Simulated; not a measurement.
Run report: Hf₁₆HO₃₂ (charge +1), single-point calculation (part 2 of 2)

Hf₁₆HO₃₂ (defect cell, 49 atoms in the cell, total charge +1); DFT PBE, scalar-relativistic, plane waves, PAW, spin-polarised; cutoff 420 eV, 2×2×2 k-mesh, Gaussian smearing of 0.05 eV, collinear spins. The structure derives from an entry of the Crystallography Open Database.

### Output, continued
```
  k-point 0 ↑: bands = ["-46.4341", "-46.3591", "-46.2668", "-46.1956", "-46.1515", "-46.1355", "-46.1100", "-46.0985", "-46.0718", "-46.0149", ... 156 levels left out ..., "4.1168", "4.1185", "4.1224", "4.1235", "4.1247", "4.1248", "4.1281", "4.1295", "4.1313", "4.1327", "4.1351", "4.1361", "4.1397", "4.1415", "4.1424", "4.1437", "4.1459", "4.1471", "4.1480", "4.1505", "4.1515", "4.1536", "4.1564", "4.1592", "4.1619", "4.1646", "4.1677", "4.1680", "4.1707",
      "4.1714", "4.1727", "4.1771", "4.1790", "4.1809", "4.1841", "4.1927", "4.1963", "4.2038", "4.2056", "4.2063", "4.2151", "4.2254", "8.1372", "8.7599", "8.9176", "9.3696", "9.3973", "9.4236", "9.5290", "9.5628", "9.6087", "9.6366", "9.7118", "9.7551", "9.8336", "9.8548", "9.9052", "9.9229", "9.9260", "9.9414", "10.0294", "10.0856", "10.1872", "10.2263", "10.2712", "10.3141", "10.3467", "10.3974", "10.4303",
      "10.4431", "10.4628", "10.4933", "10.6469", "10.7062", "10.8096", "10.8886", "10.9585", "11.0684", "11.1073", "11.2255", "11.2403", "11.2618", "11.2791", "11.3137", "11.3505", "11.4142", "11.4661", "11.5243", "11.5653", "11.6394", "11.6955", "11.7760", "11.8362", "11.9302", "12.0155", "12.0822", "12.1189", "12.1672", "12.1897", "12.2585", "12.2873", "12.3004", "12.3612", "12.3670", "12.4347", "12.4619", "12.5349", "12.5733", "12.6009",
      "12.6538", "12.6816", "12.7375", "12.7747", "12.8083", "12.8353", "12.9036", "12.9369", "13.0227", "13.0775", "13.0953", "13.1472", "13.2260", "13.2290", "13.2581", "13.2832", "13.3058", "13.3219", "13.3251", "13.4559", "13.5401", "13.5637", "13.6003", "13.6728", "13.7194", "13.7451", "13.7950", "13.9955", "14.2001", "14.8701", "18.5453", "18.6527", "18.8462", "18.9617", "19.0548", "19.1663", "19.1982", "19.3340", "19.3703", "19.3999",
      "19.4723", "19.5164", "19.6492", "19.6991", "19.7154", "19.8175", "19.9195", "19.9586", "19.9786", "20.0683", "20.1168", "20.1672", "20.2891", "20.3472", "20.4348", "20.4835", "20.5591", "20.5810", "20.6126", "20.6209", "20.7096", "20.7287", "20.7871", "20.7976", "20.8913", "20.9885", "21.0574", "21.1560", "21.1708", "21.3137", "21.4344", "21.4933", "21.6562", "21.7508", "21.8928", "22.0190", "22.0565", "22.0983", "22.1718", "22.1937",
      "22.2775", "22.3126", "22.3253", "22.3616", "22.4198", "22.4711", "22.5107", "22.8546", "22.9238", "22.9288", "23.0213"]
  k-point 1 ↑: bands = ["-46.4341", "-46.3591", "-46.2668", "-46.1956", "-46.1515", "-46.1355", "-46.1100", "-46.0985", "-46.0718", "-46.0149", ... 156 levels left out ..., "4.1171", "4.1184", "4.1226", "4.1234", "4.1242", "4.1256", "4.1266", "4.1308", "4.1326", "4.1337", "4.1342", "4.1364", "4.1389", "4.1415", "4.1417", "4.1452", "4.1461", "4.1467", "4.1483", "4.1499", "4.1520", "4.1542", "4.1566", "4.1592", "4.1602", "4.1655", "4.1687", "4.1688", "4.1704",
      "4.1717", "4.1735", "4.1770", "4.1796", "4.1810", "4.1848", "4.1928", "4.1973", "4.2000", "4.2057", "4.2119", "4.2162", "4.2244", "8.1754", "8.9144", "9.0514", "9.2203", "9.2653", "9.3042", "9.3259", "9.3772", "9.4433", "9.5172", "9.5504", "9.6183", "9.6863", "9.7811", "9.8904", "9.9302", "9.9963", "10.0817", "10.1388", "10.2165", "10.2459", "10.2755", "10.3430", "10.4029", "10.4328", "10.4561", "10.4830",
      "10.6058", "10.6400", "10.6616", "10.6646", "10.7102", "10.7549", "10.8752", "10.9778", "11.0188", "11.0532", "11.0764", "11.1675", "11.1775", "11.2290", "11.2443", "11.4537", "11.4835", "11.5215", "11.5849", "11.6822", "11.8493", "11.8907", "11.9237", "12.0045", "12.0117", "12.0268", "12.0802", "12.0947", "12.1455", "12.1776", "12.2079", "12.2289", "12.2682", "12.2741", "12.3163", "12.4285", "12.5618", "12.5712", "12.5950", "12.6383",
      "12.6740", "12.6985", "12.7320", "12.7732", "12.8027", "12.8469", "12.8847", "12.9240", "12.9743", "13.0149", "13.0592", "13.0945", "13.1249", "13.1904", "13.2166", "13.2463", "13.2768", "13.3083", "13.3295", "13.4669", "13.4941", "13.5671", "13.5771", "13.6224", "13.6457", "13.6691", "13.7281", "14.0013", "14.1214", "14.8651", "18.7425", "18.8818", "18.9565", "18.9856", "19.0125", "19.0318", "19.0645", "19.1829", "19.4023", "19.4225",
      "19.4421", "19.5228", "19.5706", "19.6448", "19.6684", "19.8718", "19.9857", "20.0178", "20.0411", "20.0701", "20.1099", "20.1600", "20.1958", "20.3158", "20.3490", "20.4387", "20.5123", "20.5702", "20.5952", "20.6224", "20.6584", "20.7620", "20.8975", "20.9757", "21.0241", "21.0777", "21.1262", "21.1546", "21.3224", "21.3962", "21.7162", "21.7681", "21.8127", "21.8589", "21.8635", "21.9131", "21.9381", "22.0543", "22.0743", "22.1561",
      "22.2072", "22.3486", "22.4022", "22.4507", "22.5156", "22.5400", "22.5552", "22.5726", "22.7339", "22.8408", "22.9823"]
  k-point 2 ↑: bands = ["-46.4341", "-46.3591", "-46.2668", "-46.1956", "-46.1515", "-46.1355", "-46.1099", "-46.0986", "-46.0718", "-46.0148", ... 156 levels left out ..., "4.1174", "4.1196", "4.1207", "4.1215", "4.1243", "4.1256", "4.1261", "4.1302", "4.1329", "4.1337", "4.1350", "4.1371", "4.1393", "4.1417", "4.1437", "4.1444", "4.1466", "4.1477", "4.1489", "4.1499", "4.1519", "4.1534", "4.1580", "4.1594", "4.1624", "4.1646", "4.1656", "4.1669", "4.1682",
      "4.1725", "4.1746", "4.1761", "4.1786", "4.1820", "4.1839", "4.1938", "4.1975", "4.1996", "4.2034", "4.2119", "4.2157", "4.2257", "8.2002", "9.1419", "9.1940", "9.2467", "9.2838", "9.3136", "9.3605", "9.3668", "9.4322", "9.4816", "9.6578", "9.6803", "9.7435", "9.8058", "9.8283", "9.8915", "9.9233", "9.9706", "10.0185", "10.0676", "10.0809", "10.1952", "10.2575", "10.2948", "10.3121", "10.3960", "10.4712",
      "10.6146", "10.6240", "10.6684", "10.6779", "10.7085", "10.7663", "10.7949", "10.8396", "10.8830", "10.9960", "11.1006", "11.2563", "11.3408", "11.3694", "11.4877", "11.5161", "11.5628", "11.6277", "11.6744", "11.7239", "11.7407", "11.8110", "11.8564", "11.9684", "12.0018", "12.0544", "12.1017", "12.1336", "12.2181", "12.2352", "12.2519", "12.2722", "12.2916", "12.3493", "12.4253", "12.4635", "12.4876", "12.5272", "12.5738", "12.6229",
      "12.6356", "12.6871", "12.6991", "12.7435", "12.8000", "12.8095", "12.8271", "12.8612", "12.9157", "12.9636", "13.0222", "13.0481", "13.1016", "13.1471", "13.1850", "13.3035", "13.3288", "13.3373", "13.3985", "13.4334", "13.4580", "13.5575", "13.6241", "13.6347", "13.7560", "13.8120", "13.8886", "13.9005", "13.9740", "14.8668", "18.5634", "18.6295", "18.9172", "19.0293", "19.0971", "19.1329", "19.2131", "19.2497", "19.3020", "19.3962",
      "19.5552", "19.5777", "19.6026", "19.6948", "19.7665", "19.8199", "19.9184", "19.9375", "19.9662", "20.0755", "20.1335", "20.2349", "20.2895", "20.3242", "20.3763", "20.4554", "20.5557", "20.5723", "20.6416", "20.6872", "20.6995", "20.7943", "20.9398", "20.9612", "20.9809", "21.0281", "21.2117", "21.2727", "21.2964", "21.3306", "21.4799", "21.5278", "21.5692", "21.6739", "21.7719", "21.9117", "22.0275", "22.0921", "22.1203", "22.1635",
      "22.2145", "22.2638", "22.3251", "22.3876", "22.4989", "22.5290", "22.5535", "22.6941", "22.7876", "22.8098", "22.9045"]
  k-point 7 ↓: bands = ["-46.4341", "-46.3591", "-46.2668", "-46.1956", "-46.1515", "-46.1355", "-46.1099", "-46.0986", "-46.0718", "-46.0146", ... 156 levels left out ..., "4.1175", "4.1197", "4.1217", "4.1227", "4.1238", "4.1257", "4.1270", "4.1296", "4.1321", "4.1339", "4.1356", "4.1383", "4.1391", "4.1412", "4.1421", "4.1441", "4.1455", "4.1476", "4.1497", "4.1509", "4.1523", "4.1534", "4.1554", "4.1602", "4.1635", "4.1638", "4.1653", "4.1677", "4.1703",
      "4.1737", "4.1744", "4.1758", "4.1809", "4.1822", "4.1851", "4.1930", "4.1965", "4.1979", "4.2026", "4.2110", "4.2180", "4.2285", "8.1297", "8.7421", "9.0095", "9.1105", "9.1824", "9.3906", "9.4590", "9.5310", "9.6089", "9.6629", "9.6923", "9.7815", "9.7907", "9.8349", "9.9078", "9.9461", "9.9713", "10.0148", "10.0625", "10.1184", "10.1346", "10.2456", "10.2797", "10.3344", "10.3721", "10.4268", "10.5160",
      "10.5676", "10.6234", "10.6547", "10.6719", "10.6986", "10.7515", "10.8317", "10.8926", "11.0037", "11.0308", "11.0662", "11.2478", "11.3108", "11.3658", "11.4113", "11.4259", "11.4547", "11.4675", "11.5449", "11.6076", "11.6346", "11.7138", "11.7795", "11.7946", "11.8659", "11.8892", "11.9240", "12.0017", "12.0877", "12.1349", "12.1624", "12.2220", "12.2791", "12.4304", "12.4358", "12.4793", "12.5210", "12.5436", "12.5955", "12.6508",
      "12.6540", "12.7097", "12.7602", "12.8127", "12.8532", "12.9079", "12.9380", "13.0161", "13.0645", "13.0924", "13.1163", "13.1286", "13.1711", "13.2434", "13.2986", "13.3256", "13.3539", "13.3613", "13.3899", "13.4548", "13.4946", "13.5204", "13.6046", "13.6628", "13.6805", "13.7388", "13.7751", "13.8566", "14.1124", "14.8918", "18.3051", "18.8212", "18.9230", "18.9588", "19.0918", "19.1817", "19.2651", "19.3706", "19.4328", "19.4565",
      "19.4907", "19.5073", "19.5442", "19.6236", "19.7596", "19.8294", "19.8779", "19.8963", "20.0417", "20.1126", "20.1801", "20.2104", "20.2841", "20.2941", "20.3272", "20.3645", "20.3851", "20.4568", "20.5791", "20.6810", "20.9035", "21.0078", "21.0247", "21.0965", "21.1162", "21.1930", "21.2417", "21.3002", "21.3253", "21.3331", "21.4634", "21.5442", "21.6035", "21.6343", "21.7752", "21.8138", "21.8653", "21.8898", "22.1269", "22.1726",
      "22.2689", "22.3305", "22.3942", "22.4259", "22.4382", "22.5427", "22.6050", "22.6528", "22.8445", "22.8681", "22.8939"]
--- Löwdin populations: 49 sites ---
  site symbol       q [e]    m [muB]
     0     Hf     24.5542     0.0000
     1     Hf     24.5672     0.0000
     2     Hf     24.5679    -0.0000
     3     Hf     24.5588    -0.0000
     4     Hf     24.5667    -0.0000
     5     Hf     24.5608    -0.0000
     6     Hf     24.5632    -0.0000
     7     Hf     24.5581    -0.0000
     8     Hf     24.6431    -0.0000
     9     Hf     24.5576    -0.0000
    10     Hf     24.5530     0.0000
    11     Hf     24.5590    -0.0000
    12     Hf     24.5553    -0.0000
    13     Hf     24.5609    -0.0000
    14     Hf     24.5497    -0.0000
    15     Hf     24.5592    -0.0000
    16      O      6.6726    -0.0000
    17      O      6.6598    -0.0000
    18      O      6.6816     0.0000
    19      O      6.6731     0.0000
    20      O      6.6729     0.0000
    21      O      6.6821    -0.0000
    22      O      6.6643     0.0000
    23      O      6.6662     0.0000
    24      O      6.6454     0.0000
    25      O      6.6672     0.0000
    26      O      6.6701    -0.0000
    27      O      6.6721     0.0000
    28      O      6.6687    -0.0000
    29      O      6.6777    -0.0000
    30      O      6.6723     0.0000
    31      O      6.6766     0.0000
    32      O      6.6354     0.0000
    33      O      6.6329     0.0000
    34      O      6.6333    -0.0000
    35      O      6.6349     0.0000
    36      O      6.5472     0.0000
    37      O      6.6254     0.0000
    38      O      6.6318    -0.0000
    39      O      6.6331     0.0000
    40      O      6.5859    -0.0000
    41      O      6.6237     0.0000
    42      O      6.6352     0.0000
    43      O      6.6332     0.0000
    44      O      6.6266     0.0000
    45      O      6.6347     0.0000
    46      O      6.6243     0.0000
    47      O      6.6361     0.0000
    48      H      0.7915    -0.0000
  spilling = 0.002430 (of n_electrons = 608.000000)
--- Bader charges: 49 sites ---
  site symbol  charge [e]  shift [e]    m [muB]
     0     Hf      2.6574     0.0054     0.0000
     1     Hf      2.6482     0.0054     0.0000
     2     Hf      2.6498     0.0054     0.0000
     3     Hf      2.6536     0.0054     0.0000
     4     Hf      2.6503     0.0052     0.0000
     5     Hf      2.6515     0.0054     0.0000
     6     Hf      2.6515     0.0054     0.0000
     7     Hf      2.6541     0.0053     0.0000
     8     Hf      2.5940     0.0048     0.0000
     9     Hf      2.6525     0.0055     0.0000
    10     Hf      2.6557     0.0054     0.0000
    11     Hf      2.6538     0.0053     0.0000
    12     Hf      2.6528     0.0054     0.0000
    13     Hf      2.6527     0.0055     0.0000
    14     Hf      2.6579     0.0053     0.0000
    15     Hf      2.6535     0.0054     0.0000
    16      O     -1.3333     0.0021     0.0000
    17      O     -1.3158     0.0021     0.0000
    18      O     -1.3395     0.0020     0.0000
    19      O     -1.3319     0.0021     0.0000
    20      O     -1.3324     0.0021     0.0000
    21      O     -1.3405     0.0021     0.0000
    22      O     -1.3303     0.0022     0.0000
    23      O     -1.3298     0.0021     0.0000
    24      O     -1.2984     0.0021     0.0000
    25      O     -1.3308     0.0022     0.0000
    26      O     -1.3331     0.0022     0.0000
    27      O     -1.3329     0.0021     0.0000
    28      O     -1.3285     0.0021     0.0000
    29      O     -1.3352     0.0021     0.0000
    30      O     -1.3339     0.0022     0.0000
    31      O     -1.3370     0.0021     0.0000
    32      O     -1.2843     0.0033     0.0000
    33      O     -1.2801     0.0033     0.0000
    34      O     -1.2706     0.0031     0.0000
    35      O     -1.2847     0.0033     0.0000
    36      O     -1.1412     0.0022     0.0000
    37      O     -1.2776     0.0034     0.0000
    38      O     -1.2833     0.0033     0.0000
    39      O     -1.2850     0.0033     0.0000
    40      O     -1.2163     0.0031     0.0000
    41      O     -1.2719     0.0034     0.0000
    42      O     -1.2862     0.0033     0.0000
    43      O     -1.2839     0.0033     0.0000
    44      O     -1.2751     0.0033     0.0000
    45      O     -1.2869     0.0033     0.0000
    46      O     -1.2706     0.0033     0.0000
    47      O     -1.2840     0.0032     0.0000
    48      H      0.1759     0.0005     0.0000
  estimated error of the sums over rays = 4.9e-4 e
```

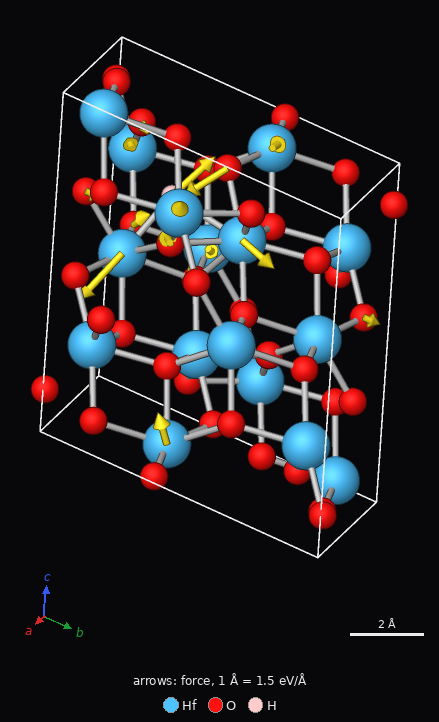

Fig. 1: Forces on the atoms as yellow arrows (ball-and-stick view of the cell of the calculation, seen slightly off an axis); the smallest are left out. The largest act on Hf9 (2.66 eV/Å); H49 (2.46 eV/Å); O37 (2.21 eV/Å); Hf5 (1.86 eV/Å), among others. Atoms are counted from 1 in the order of the input and aren't labelled in the picture. The geometry is not a stationary point of this energy.

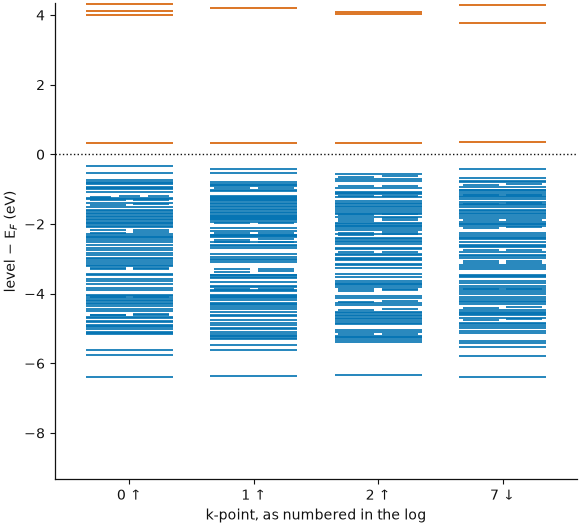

Fig. 2: Kohn–Sham levels near the Fermi level (dotted) at the few k-points that the log prints; levels within 0.02 eV of each other stand side by side. Among these points the highest filled and lowest empty levels are 0.66 eV apart, which is the gap on the mesh.

### Key numbers

| quantity | value |
| --- | --- |
| outcome | converged |
| electrons treated | 608 |
| free energy | −269814.9790 eV |
| Fermi energy | 14.531 eV |
| gap on the k-point mesh | 0.67 eV |
| net moment of the cell | 0.00 μB |
| integrated absolute moment | 0.00 μB |
| largest force (length of the vector) | 2.659 eV/Å |
| wall time | 4 min (CPU time 16 min) |
| peak memory | 5 GiB |

### Remarks

Warnings of the run: starting moments were lost or changed. The cell is charged and computed with a neutralising background, so its energy and pressure depend on the cell and aren't those of a real crystal. Spin–orbit coupling is left out, which matters for Hf.

Hardware used: 4 threads of Arm Neoverse V2. The host was shared, and the program was a development build.
